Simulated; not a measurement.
Single-point calculation of InHg

InHg (2 atoms in the cell), computed with DFT PBE+D3(BJ), scalar-relativistic, plane waves, PAW, spin-polarised.

The structure derives from an entry of the Crystallography Open Database. It belongs to a series of runs on one base structure; here: input drawn at random. Figures and captions count atoms from 1; the log counts them from 0 in places.

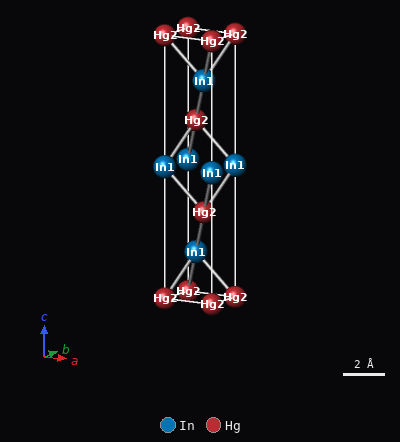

**Figure 1.** The input geometry (ball-and-stick view of the cell 3 times as large as that of the calculation, set on its symmetry axes, seen slightly off an axis; atoms are numbered from 1 in the order of the input).

The input:
```yaml
crystal:
  lattice:
    - [1.7860015713, 1.031148488, 4.38933]
    - [-1.7860015713, 1.031148488, 4.38933]
    - [0.0, -2.062296976, 4.38933]
  atoms:
    - { symbol: In, position: [0.5, 0.5, 0.5] }
    - { symbol: Hg, position: [0.0, 0.0, 0.0] }
basis:
  ecutwfc: 420
kpoints:
  mp_grid: { grid: [6, 6, 6] }
hamiltonian:
  xc: pbe
  dispersion: d3bj
scf:
  occupations: { method: gaussian, width: 0.1 }
  lower_state_search: "off"
output:
  forces: true
  stress: true
  eigenvalues: true
magnetization:
  spin_polarized: true
```

Launched with:
```bash
dft run input.yaml --threads 1 --pin off --max-ram 1331MiB --backend cpu --events-out ev --progress --plain --runs-dir out
```

Log:
```
Engine: dft, x86_64-unknown-linux-gnu
Pseudopotentials: kind: paw
Pseudopotential: In, paw, valence charge 13, recommended cutoff 420 eV (normal), In.paw
Pseudopotential: Hg, paw, valence charge 20, recommended cutoff 420 eV (normal), Hg.paw
Functional definition: PBE
  parameter kappa = 0.804
  parameter beta = 0.06672455060314922
  exchange = pbe_x(kappa = kappa, mu = beta*pi^2/3)
  correlation = pbe_c(beta = beta)
Crystal: 2 atoms, lattice volume = 48.501 Å³
Basis set: ecut = 420 eV, 915 PW (Γ), exchange–correlation on 72×72×72 points (8 copies of the dense FFT grid, shifted against one another)
Bands: 21, of which v1, the nominal top of the filled ones, is band 17 counted from 1 (16 counted from 0)
Symmetry: 12 space group operations
Space group: R-3m (ITA 166), of the structure as read, at distance tolerance 3.6e-5 Å
k-points: 32 of 216
Non-local potential: In, projectors of the file, l = 0: 2, l = 1: 2, l = 2: 2, l = 3: 2
Non-local potential: Hg, projectors of the file, l = 0: 3, l = 1: 2, l = 2: 2, l = 3: 1
PAW form: soft (Blöchl's): semilocal exchange-correlation on the pseudo side does not see the compensation charge
PAW one-centre angular grid: In, 590 points (default); XC on 64 Gauss nodes
PAW one-centre angular grid: Hg, 590 points (default); XC on 64 Gauss nodes
Initial density: superposition of atomic densities (chi_scale 0.1, normalization cell, long waves kept (reshape's long-wave potential 0.00 eV rms))
Initial wavefunctions: pseudopotential atomic-orbital guess
Functional: x = pbe(κ = 0.804, μ = 0.2195149727645171), c = pbe(β = 0.06672455060314922)
SCF iter   1: F=—  HF=-19412.520009 eV  |F-HF|=—  |Δ(HF+E_count)|=         —  Δρ=2.21e-2 (↑2.21e-2 ↓2.21e-2)  dr2=1.59e0  dr2_m=0.00e0  M=0.000 μB ∫|m|=0.000 μB  β_m=0.30  ethr=3.10e-3  ⟨swp⟩=5.9  Hψ=2873  notcnv=0
preconditioner: auto → Kerker (q_TF=auto, 2.559 Å⁻¹)  [metal: Δε(μ)=0.083 eV  Ē_g=14.193 eV  σ=0.100 eV  W_gap=0.43  n_scr=14 (ndim 8)  ℏωp=26.7 eV  f_vac=0.000  D(μ)=0.83/eV (n_scr^D=2)]
spin=Collinear: Kerker preconditioning applied to the charge; magnetization (m = ρ↑ − ρ↓) channel mixes plain (no charge-response kernel on spin).
SCF iter   2: F=—  HF=-19411.296691 eV  |F-HF|=—  |Δ(HF+E_count)|=    1.22e0  Δρ=2.13e-2 (↑1.78e-2 ↓2.13e-2)  dr2=7.58e-1  dr2_m=7.89e-2  M=1.197 μB ∫|m|=1.197 μB  ethr=3.10e-3  ⟨swp⟩=2.0  Hψ=1017  notcnv=0  defer=10
Mixer restart at iter 2: flushing history
SCF iter   3: F=—  HF=-19412.156251 eV  |F-HF|=—  |Δ(HF+E_count)|=         —  Δρ=2.06e-2 (↑2.06e-2 ↓1.52e-2)  dr2=7.30e-1  dr2_m=5.84e-2  M=0.223 μB ∫|m|=0.263 μB  β_m=0.30  ethr=2.30e-3  ⟨swp⟩=3.3  Hψ=2715  notcnv=0  defer=39
preconditioner: auto → none  [insulator: Δε(μ)=0.128 eV  Ē_g=14.320 eV  σ=0.100 eV  W_gap=0.54  n_scr=14 (ndim 8)  ℏωp=26.7 eV  f_vac=0.000  D(μ)=1.04/eV (n_scr^D=2)  ε∞_Penn≈4.5]
SCF iter   4: F=—  HF=-19412.000895 eV  |F-HF|=—  |Δ(HF+E_count)|=   1.55e-1  Δρ=1.01e-2 (↑1.01e-2 ↓9.85e-3)  dr2=4.06e-2  dr2_m=3.36e-2  M=0.145 μB ∫|m|=0.182 μB  β_m=0.35  ethr=2.21e-3  ⟨swp⟩=2.4  Hψ=2240  notcnv=0  defer=34
SCF iter   5: F=—  HF=-19412.034892 eV  |F-HF|=—  |Δ(HF+E_count)|=   3.40e-2  Δρ=6.26e-3 (↑6.01e-3 ↓6.26e-3)  dr2=8.01e-3  dr2_m=1.31e-2  M=0.096 μB ∫|m|=0.124 μB  β_m=0.60  ethr=1.23e-4  ⟨swp⟩=1.6  Hψ=1816  notcnv=0  defer=35
Mixer restart at iter 5: flushing history
SCF iter   6: F=—  HF=-19412.066401 eV  |F-HF|=—  |Δ(HF+E_count)|=         —  Δρ=3.04e-4 (↑3.04e-4 ↓3.04e-4)  dr2=2.27e-4  dr2_m=0.00e0  M=0.000 μB ∫|m|=0.000 μB  β_m=0.60  ethr=2.43e-5  ⟨swp⟩=5.5  Hψ=2489  notcnv=0  defer=15
SCF iter   7: F=—  HF=-19412.066327 eV  |F-HF|=—  |Δ(HF+E_count)|=   7.42e-5  Δρ=8.98e-5 (↑8.98e-5 ↓8.98e-5)  dr2=1.69e-5  dr2_m=0.00e0  M=0.000 μB ∫|m|=0.000 μB  β_m=0.65  ethr=6.89e-7  ⟨swp⟩=2.3  Hψ=1387  notcnv=0  defer=15
SCF iter   8: F=—  HF=-19412.066321 eV  |F-HF|=—  |Δ(HF+E_count)|=   5.91e-6  Δρ=5.62e-5 (↑5.62e-5 ↓5.62e-5)  dr2=7.73e-6  dr2_m=0.00e0  M=0.000 μB ∫|m|=0.000 μB  β_m=0.56  ethr=5.12e-8  ⟨swp⟩=2.0  Hψ=893  notcnv=0  defer=15
SCF iter   9: F=—  HF=-19412.066319 eV  |F-HF|=—  |Δ(HF+E_count)|=   2.20e-6  Δρ=1.32e-5 (↑1.32e-5 ↓1.32e-5)  dr2=2.29e-7  dr2_m=0.00e0  M=0.000 μB ∫|m|=0.000 μB  β_m=0.59  ethr=2.34e-8  ⟨swp⟩=2.3  Hψ=984  notcnv=0  defer=15
SCF iter  10: F=-19412.066319 eV  HF=-19412.066319 eV  |F-HF|=7.00e-9  |Δ(HF+E_count)|=   4.53e-8  Δρ=3.01e-6 (↑3.01e-6 ↓3.01e-6)  dr2=8.57e-9  dr2_m=0.00e0  M=0.000 μB ∫|m|=0.000 μB  ethr=3.03e-10  ⟨swp⟩=6.8  Hψ=2658  notcnv=0
SCF 1 converged in 10 iterations: F = -19412.066319 eV  dr2 = 8.57e-9
  greatest PAW one-centre occupation: 1.000 electrons in one spin orbital (limit 2), on the Hg atom at site 1 (counted from 0), in its partial waves of l = 0
```

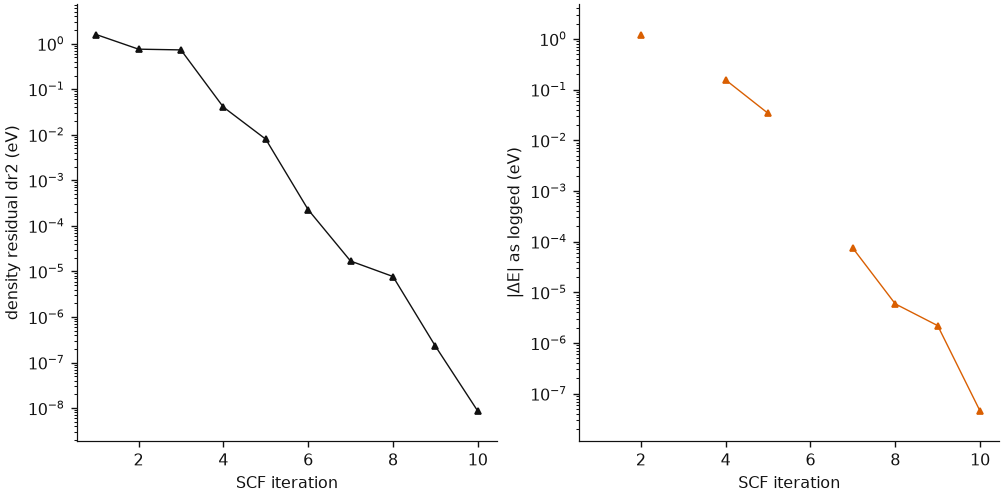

**Figure 2.** Convergence of the self-consistent field: density residual dr2 and size of the energy change against the SCF iteration. The residual falls at every step.

```
SCF converged after 10 iterations
Magnetization: 0.0000 μB (16.5000 up, 16.5000 down)
Absolute magnetization: 0.0000 μB (∫|ρ↑−ρ↓|)
Spin contamination: 0.0000 ħ² per cell (⟨S²⟩ above its minimum at these occupations)
Per-site moments (μB) at R_I (Å): [(0.0, 1.242277378896109), (0.0, 1.242277378896109)]
Free energy (F): -19412.066319 eV
Harris-Foulkes:  -19412.066319 eV  (|F-HF|=7.00e-9)
Internal energy: -19412.063149 eV  (E = F + TS)
E sigma→0 (E₀):  -19412.064734 eV
Entropy (-TS):   -0.003170 eV (-1.585 meV/atom)
Fermi energy:    13.047745 eV
--- Per-component energies (eV) ---
  E_band       = -423.174699
  E_kinetic    = 846.918750
  E_local      = -3764.408810  (includes V_loc(G=0)·N_el)
  E_nonlocal   = 437.534422
  E_hartree    = 1580.971417
  E_xc         = -437.388198
  E_vxc        = -363.666522  (∫ρ·V_xc dr)
  E_paw        = -14096.985839  (= ΣΔE_a)
  E_vpaw       = -741.496220  (= ΣTr[D̂ρ^β])
  E_aug_tail   = 0.000945  (compensation charges beyond the density's cutoff)
  E_ewald      = -3977.906367
  E_disp       = -0.799468  (pairwise vdW)
  E_smearing   = -0.003170  (= −TS)
  E_closure    = -0.000000  (closes the sum)
  Σ components = -19412.066319   (vs F -19412.066319, Δ=0.00e0)
--- Forces (eV/Å), atoms counted from 1 ---
  atom   1  In     0.00000000     0.00000000     0.00000000
  atom   2  Hg     0.00000000     0.00000000     0.00000000
  max |Σ_I F_I| component: 2.10e-30 eV/Å
--- Stress (GPa, compression-positive) ---
        1.670847      -0.000000       0.000000
       -0.000000       1.670847       0.000000
        0.000000       0.000000       1.061153
  P = ⅓ Tr σ = 1.4676 GPa (14.676 kbar)
--- Band table (eV; the first three rows and the last of 64) ---
  k-point 0 ↑: bands = ["-102.3138", "-50.7813", "-50.7264", "-50.7264", "-1.7441", "-1.7225", "-1.7225", "-1.6357", "-1.6357", "3.2619", "5.4201", "5.7643", "5.7643", "5.9845", "5.9845", "11.9032", "13.4468", "19.5080", "19.5080", "22.5188", "23.3238"]
  k-point 1 ↑: bands = ["-102.3138", "-50.7812", "-50.7279", "-50.7268", "-1.7407", "-1.7027", "-1.6817", "-1.6553", "-1.6310", "3.7490", "5.5092", "5.7203", "5.8137", "5.8825", "5.9292", "11.9997", "14.2023", "16.7715", "19.0211", "20.8316", "21.5549"]
  k-point 2 ↑: bands = ["-102.3137", "-50.7809", "-50.7309", "-50.7276", "-1.7681", "-1.6963", "-1.6478", "-1.6284", "-1.5718", "4.9301", "5.3319", "5.5876", "5.7857", "6.1662", "6.2471", "11.2397", "13.9342", "16.5711", "17.4963", "18.4184", "20.1586"]
  k-point 31 ↓: bands = ["-102.3138", "-50.7814", "-50.7264", "-50.7264", "-1.7135", "-1.7057", "-1.7057", "-1.6108", "-1.6108", "5.1304", "5.4558", "5.6745", "5.6745", "5.9211", "5.9211", "6.0805", "20.7105", "20.7105", "21.5342", "21.5342", "22.2378"]
```

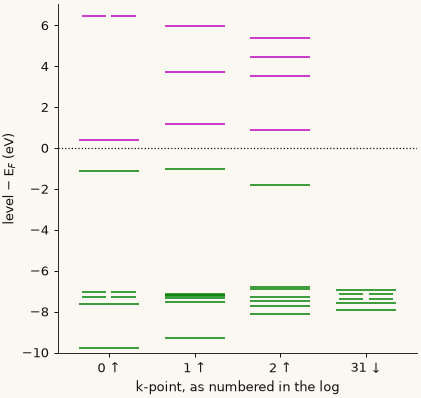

**Figure 3.** Kohn–Sham levels near the Fermi level (dotted) at the few k-points that the log prints; levels within 0.02 eV of each other stand side by side. The system is metallic on the full mesh.

Summary:

- outcome: converged
- space group (tolerance 0.01 Å): R-3m (166)
- electrons treated: 33
- free energy: −19412.0663 eV
- Fermi energy: 13.048 eV
- gap on the k-point mesh: none (metallic)
- net moment of the cell: 0.00 μB
- integrated absolute moment: 0.00 μB
- pressure: 1.47 GPa
- largest force (length of the vector): under 0.001 eV/Å
- hardware: 1 thread of an x86-64 CPU, shared host
- wall time: 6.2 s
- peak memory: 0.38 GiB

Notes:

Warnings of the run: spin is on but no starting moments are given; the state was not tested for a lower one. Spin–orbit coupling is left out, which matters for Hg.
